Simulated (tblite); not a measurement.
Run report: Cs2AgBiBr6, single-point calculation

The run: single-point calculation of Cs2AgBiBr6 (Fm-3m, 10 atoms in the cell). Method and program: GFN2-xTB tight binding on a periodic cluster of cells at the zone centre (tblite 0.8.0).

The structure derives from an entry of the Crystallography Open Database. The geometry comes from this level: r2SCAN (a point of a series of volumes). It belongs to a series of runs on one base structure; here: volume +12%.

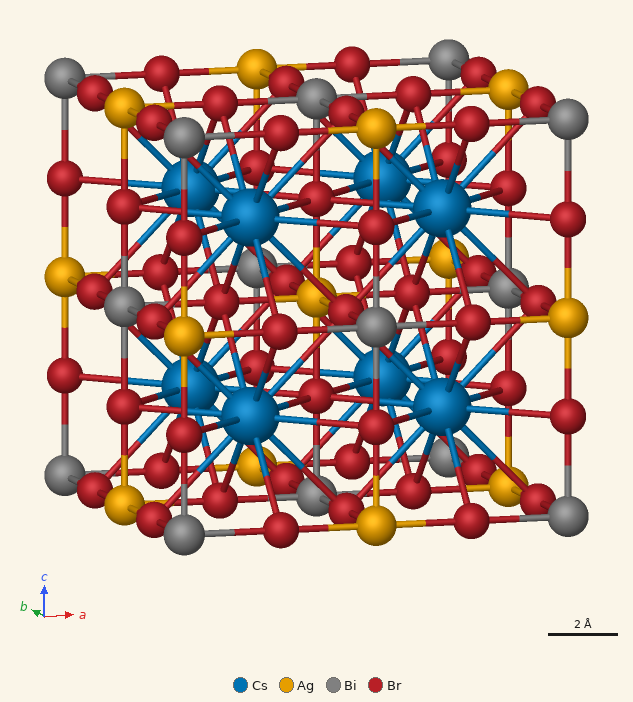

Fig. 1: The structure as given in the input (ball-and-stick view of the cell 4 times as large as that of the calculation, set on its symmetry axes, seen slightly off an axis). An atom can appear more than once, as a periodic image.

Summary

```tsv
quantity	value
outcome	converged
space group (tolerance 0.01 Å)	Fm-3m (225)
electrons treated	60
total energy	−863.8551 eV
band gap	2.25 eV
pressure	−1.41 GPa
hardware	1 thread of Arm Neoverse V2, 24 GiB of memory available, shared host
wall time	2.1 s
peak memory	0.1 GiB
```

Input file
```python
import json
from ase import Atoms
from ase.build import make_supercell
from ase.units import Bohr, GPa, Hartree
from tblite.interface import Calculator

atoms = Atoms(['Cs', 'Cs', 'Ag', 'Bi', 'Br', 'Br', 'Br', 'Br', 'Br', 'Br'],
              cell=[[0.0, 5.89119912, 5.89119912], [5.89119912, 0.0, 5.89119912], [5.89119912, 5.89119912, 0.0]],
              scaled_positions=[[0.25, 0.25, 0.25], [0.75, 0.75, 0.75], [0.5, 0.5, 0.5], [0.0, 0.0, 0.0], [0.251824356, 0.748175644, 0.251824356], [0.251824356, 0.748175644, 0.748175644], [0.748175644, 0.251824356, 0.748175644], [0.748175644, 0.251824356, 0.251824356], [0.251824356, 0.251824356, 0.748175644], [0.748175644, 0.748175644, 0.251824356]],
              pbc=True)
cluster = make_supercell(atoms, [[-1, 1, 1], [1, -1, 1], [1, 1, -1]])
calc = Calculator('GFN2-xTB', cluster.numbers, cluster.positions / Bohr, lattice=cluster.cell[:] / Bohr, periodic=cluster.pbc)
calc.set('temperature', 0.02 / Hartree)
calc.set('max-iter', 150)
res = calc.singlepoint()
levels = res.get('orbital-energies') * Hartree
nv = round(res.get('orbital-occupations').sum() / 2)
cells = len(cluster) // len(atoms)
out = {'energy_per_cell': res.get('energy') * Hartree / cells, 'homo': levels[nv - 1], 'lumo': levels[nv],
       'stress': (-res.get('virial') * Hartree / cluster.get_volume() / GPa).tolist(), 'charges': res.get('charges')[:len(atoms)].tolist(), 'electrons': 2 * nv / cells}
json.dump(out, open('results.json', 'w'))
for key, value in out.items():
    print(key, value)
```

Launch command:
```bash
python run.py
```

Log
```
------------------------------------------------------------
  cycle        total energy    energy error   density error
------------------------------------------------------------
      1     -125.1454785980  -1.2518282E+02   3.3051085E-01
      2     -126.6424843496  -1.4970058E+00   1.9586807E-01
      3     -126.9081378538  -2.6565350E-01   9.3370999E-02
      4     -126.9220437627  -1.3905909E-02   3.7928343E-02
      5     -126.9817754748  -5.9731712E-02   1.3767712E-02
      6     -126.9836067800  -1.8313053E-03   5.3207208E-03
      7     -126.9843512925  -7.4451245E-04   5.9518836E-04
      8     -126.9843365347   1.4757749E-05   5.8784368E-04
      9     -126.9843519240  -1.5389308E-05   2.2466174E-04
     10     -126.9843523607  -4.3668523E-07   3.1294634E-05
     11     -126.9843523635  -2.7642955E-09   2.1921422E-05
     12     -126.9843523706  -7.1396613E-09   2.9905359E-06
------------------------------------------------------------

 total:                                   1.606 sec
energy_per_cell -863.8550578529051
homo -9.953289674137288
lumo -7.702190972181748
stress [[-1.4106020711010403, 1.3523972963504672e-06, 1.3523959161741044e-06], [1.3523972963650872e-06, -1.4106020711010248, 1.3523947556633222e-06], [1.3523959161878518e-06, 1.3523947556710956e-06, -1.410602071100991]]
charges [0.5725829319419768, 0.5725854859753412, 0.31636676851743206, 0.9936349926224497, -0.40919624572914903, -0.4091961083296928, -0.4091961083297078, -0.40919624572913454, -0.40919624572915436, -0.4091961083296852]
electrons 60.0
```
